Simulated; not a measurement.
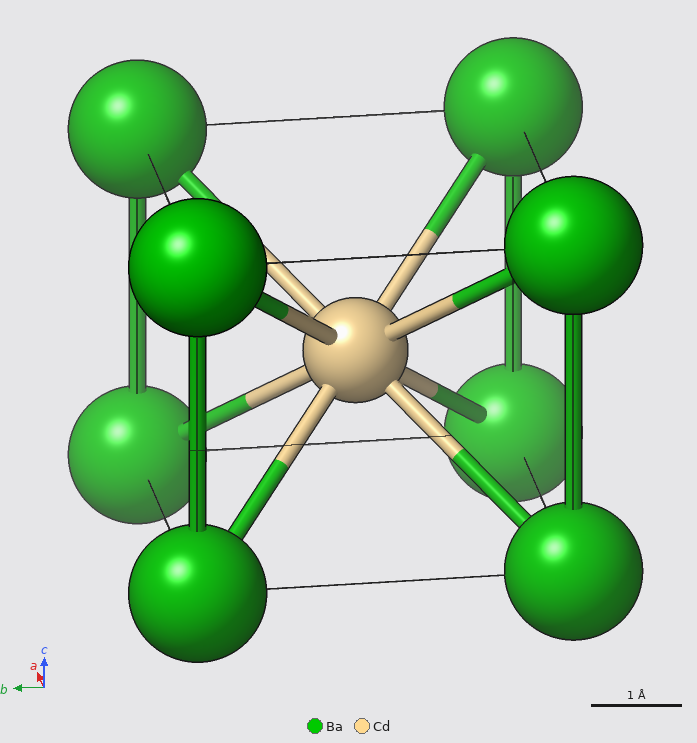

We look at a ball-and-stick model of the crystal from a general direction. Lines trace the edges of the conventional unit cell. Cell: a = 4.252 Å, b = 4.252 Å, c = 3.912 Å, α = 90.00°, β = 90.00°, γ = 90.00°.

Notes on the structure:

The compound is BaCd. The atoms follow space group P4/mmm (No. 123); the Bravais lattice is primitive tetragonal. In the cell are 1 Ba, 1 Cd, which makes 1 formula unit. Ba is coordinated by eight Cd and two Ba (about 3.6 Å to Cd, 3.9 Å to Ba). Each Cd has eight Ba in a cubic arrangement at about 3.6 Å. The bonds build a three-dimensional framework.

Provenance: a structure listed in the Materials Project. The cell was then strained or its atoms displaced on purpose. It went into a calculation with the program.

Cost: the PBE single point behind this (2 atoms in its input) took 13 s of wall time on one thread (processor not recorded). The program was a development build.
